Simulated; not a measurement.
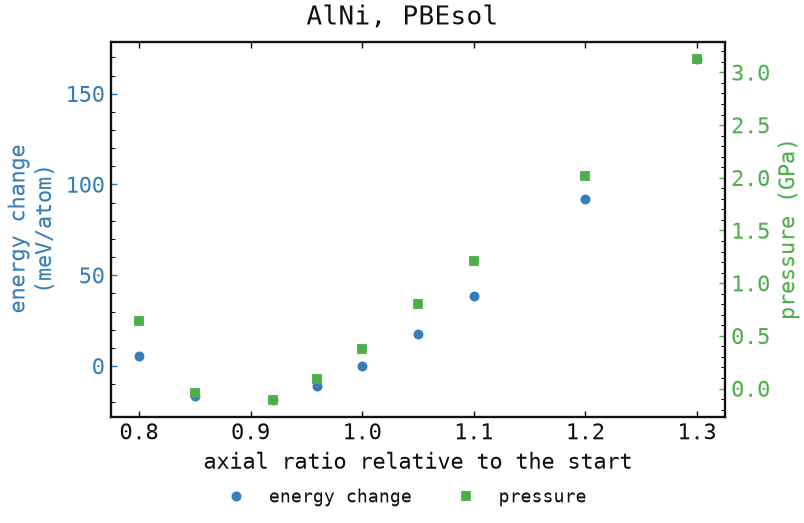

The picture above shows the energy change and pressure against relative axial ratio for AlNi, space group Cmmm (No. 65).

Structure:
```
CELL_PARAMETERS angstrom
1.93869 -1.95319 0.00000
1.93869 1.95319 0.00000
0.00000 0.00000 3.09943
ATOMIC_POSITIONS crystal
Al 0.00000 0.00000 0.00000
Ni 0.50000 0.50000 0.50000
```

Computed with an electronic-structure code: deformation of a crystal at fixed volume, lengths along the axis scaled against those across it, fractional coordinates fixed, by plane-wave density functional theory with PAW datasets, free energies less that of the undisturbed cell, pressure positive in compression; scalar-relativistic. Level: PBEsol, no spin polarisation.

- wave cutoff: 420 eV
- k mesh: 20×20×18
- occupations: Gaussian
- smearing width: 0.15 eV
- k shift: (0, 0, 0) (mesh steps)
- start: as given
- path: axial
- axis direction: (0, 0, 1) (Cartesian unit vector)

Q: Where is the energy change lowest, and are there other minima?

A: The lowest computed point is at relative axial ratio 0.92 (−18 meV/atom), and no other minimum shows.

Q: How does the pressure vary with relative axial ratio?

A: It goes from 0.637 GPa at relative axial ratio 0.80 to 3.131 GPa at 1.30, not monotonically, with a low of −0.104 GPa at 0.92, and changes sign near 0.85 and 0.94.

Keep in mind: no spin polarisation, a magnetic state may lie lower; reference crystal is not relaxed; the atomic fractions, and in a volume scan the shape, are frozen while scaling, which makes layered, chain and framework solids too stiff.

Time and hardware: 9 of the runs behind this (PBEsol single point; inputs of 2 atoms) took 19 to 28 s of wall time each (median 22 s), on one thread of Intel Xeon Platinum 8375C (Ice Lake). Launch command: `dft run input.yaml --threads 1 --pin off --max-ram 2560MiB --backend cpu --events-out ev --progress --plain --runs-dir out`. The hosts were shared with other jobs. The program was a development build.
